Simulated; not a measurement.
Consider KCl.

The calculation's input:

```
crystal:
  lattice:
    - [0.0, 3.1891815558, 3.1891815558]
    - [3.1891815558, 0.0, 3.1891815558]
    - [3.1891815558, 3.1891815558, 0.0]
  atoms:
    - { symbol: K, position: [0.0, 0.0, 0.0] }
    - { symbol: Cl, position: [0.5, 0.5, 0.5] }
basis:
  ecutwfc: 420
kpoints:
  mp_grid: { grid: [6, 6, 6] }
  band_path:
    path:
      - [[0.0, 0.0, 0.0], [0.5, 0.0, 0.5], [0.625, 0.25, 0.625]]
      - [[0.375, 0.375, 0.75], [0.0, 0.0, 0.0], [0.5, 0.5, 0.5], [0.5, 0.25, 0.75], [0.5, 0.0, 0.5]]
    npoints: 14
hamiltonian:
  xc: pbe
scf:
  occupations: { method: gaussian, width: 0.02 }
  n_extra_bands: 6
output:
  forces: true
  stress: true
  eigenvalues: true
  populations: true
  dos: { projected: true, de: 0.02, nscf_kmesh: { grid: [9, 9, 9] } }
  bader: true
  write_density: true
  write_potential: true
  elf: true
  volumetric_format: npy
```

Run with:

```sh
dft run input.yaml --threads 1 --pin off --max-ram 2560MiB --backend cpu --events-out ev --progress --plain --runs-dir out
```

Below, planes, directions and counts refer to the conventional cell (a = 6.38 Å, b = 6.38 Å, c = 6.38 Å, α = 90.00°, β = 90.00°, γ = 90.00°).

Space group Fm-3m.

These are results of DFT PBE, scalar-relativistic, plane waves, PAW, not measurements.

Question: What can the converged valence pseudo-density and electron localisation function tell about the bonding?

Answer: K–Cl (3.19 Å): ρ is about 0.08 e/Å³ halfway; the ELF is about 0.05 at the midpoint; a closed-shell, largely ionic contact.
Bader's partition of the density gives K +0.84 and Cl −0.84 e.

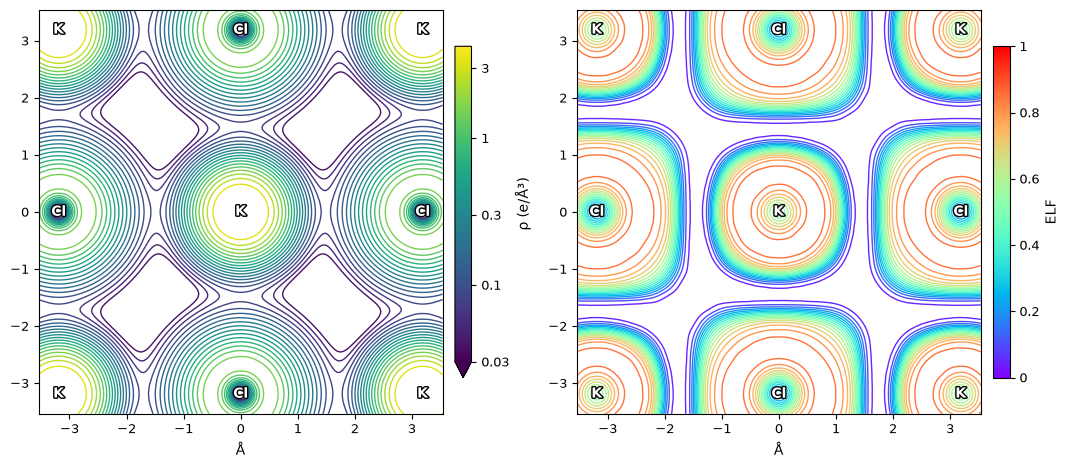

Computed valence pseudo-density and electron localisation function on the (001) plane of the conventional cell, in this order. 

Cost: a run of the PBE single point behind this (2 atoms in its input) took 9.6 s on one thread of Arm Neoverse V1, with a peak memory of 0.3 GiB. The host was shared, so the time is rough. The program was a development build.
